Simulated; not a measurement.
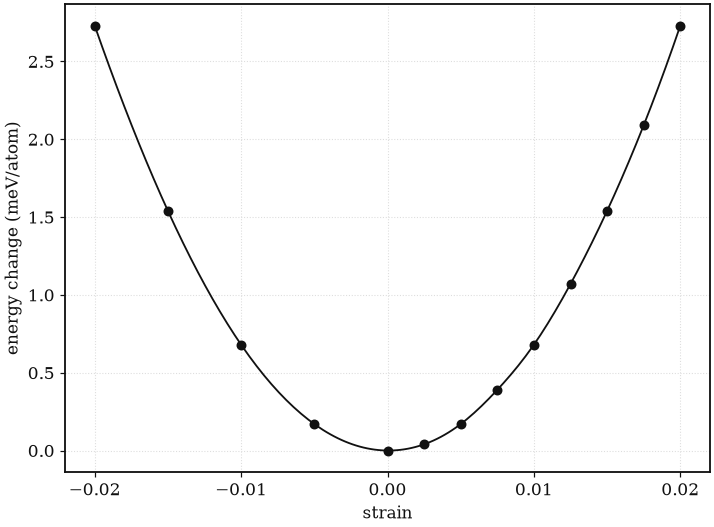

The figure shows the energy change against strain.

Computed with an electronic-structure code: homogeneous strain of a crystal along one Voigt pattern with engineering shear, fractional coordinates fixed, by plane-wave density functional theory with PAW datasets, free energies less that of the undisturbed cell, pressure positive in compression; scalar-relativistic. Level: PBE, no spin polarisation.

Q: For which of these solids was it computed?
A. BP, F-43m (No. 216), 11.7 Å³/atom, strain pattern [1, 1, 0, 0, 0, 0]
B. Sn, Fd-3m (No. 227), 34.2 Å³/atom, strain pattern [1, -1, 0, 0, 0, 0]
C. AlRu, Pm-3m (No. 221), 13.4 Å³/atom, strain pattern [0, 0, 0, 0, 1, 0]

A: B, Sn: energy change from 0.00 meV/atom to 2.73 meV/atom. The others give: AlRu, energy change from 0.00 meV/atom to 19.75 meV/atom; BP, energy change from −0.06 meV/atom to 16.09 meV/atom.

For AlRu, limits of the calculation: reference crystal is not relaxed.

For BP, limits of the calculation: reference crystal is not relaxed.

For Sn, limits of the calculation: reference crystal is not relaxed.

Timing: 28 of the runs behind this (PBE single point; inputs of 2 atoms) took 0.73 to 19 s of wall time each (median 7.3 s), on one thread of various AMD EPYC, Arm Neoverse and Intel Xeon processors. The hosts were shared, so the times are rough. The program was a development build.
